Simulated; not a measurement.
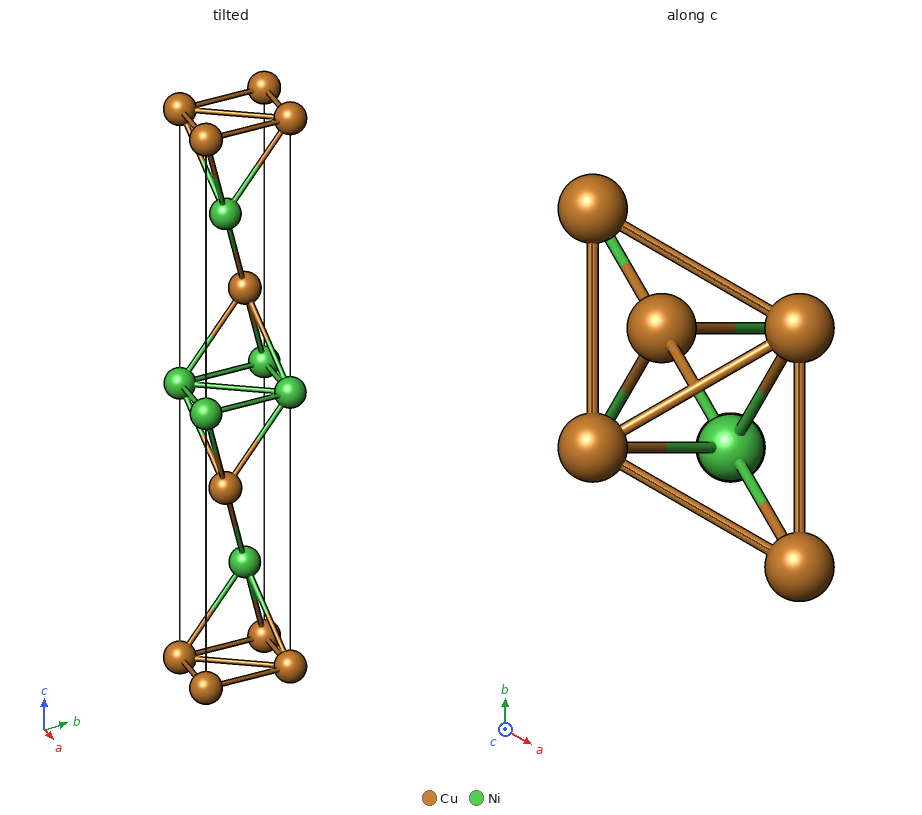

Crystal structure, ball-and-stick style, seen slightly off an axis and along the c axis. The wireframe shows the conventional unit cell. Cell: a = 2.51 Å, b = 2.51 Å, c = 12.41 Å, α = 90.00°, β = 90.00°, γ = 120.00°.

The structure was taken from a structure listed in the Materials Project. Earlier steps of the study may have refined or changed the cell and positions. The program was used for an electronic-structure calculation on it.

Question: Give a description of the structure.

Answer: The formula is CuNi. The structure has R-3m (No. 166) symmetry and a rhombohedral (trigonal R) lattice. Cell content 3 Cu, 3 Ni; Z = 3. The Cu atoms are each bonded to six Cu and six Ni in a cuboctahedral arrangement (about 2.5 Å to Cu, 2.5 Å to Ni). Each Ni has six Cu and six Ni in a cuboctahedral arrangement (about 2.5 Å to Cu, 2.5 Å to Ni). The bonds build a three-dimensional framework.

Run with DFT PBE, scalar-relativistic, plane waves, PAW and these settings: a cutoff energy of 420 eV, k-points about 0.14 Å⁻¹ apart, Gaussian smearing of 0.1 eV, no spin polarisation (a spin-restricted run, not always the ground state).

Question: Is it conducting or gapped at this level?

Answer: No gap: in this calculation bands cross the Fermi level.

Question: How are the electrons shared out in a Bader analysis?

Answer: Cu +0.05 e; Ni -0.05 e.

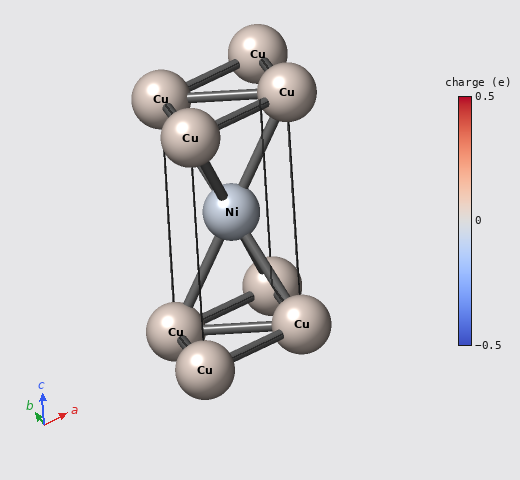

The atoms coloured by those charges. The run's cell of 2 atoms is drawn in a reduced setting, so axes and origin can differ from the first picture.

Question: Does this geometry sit at a stationary point of the energy?

Answer: Yes. All forces vanish to within 0.01 eV/Å. The pressure is 0.0 GPa, close to zero.

Cost: the PBE single point behind this (2 atoms in its input) took 2 min on one thread of Arm Neoverse V1. The command was `dft run input.yaml --threads 1 --pin off --max-ram 2560MiB --backend cpu --events-out ev --progress --plain --runs-dir out`. The host was shared with other jobs. The program was a development build.
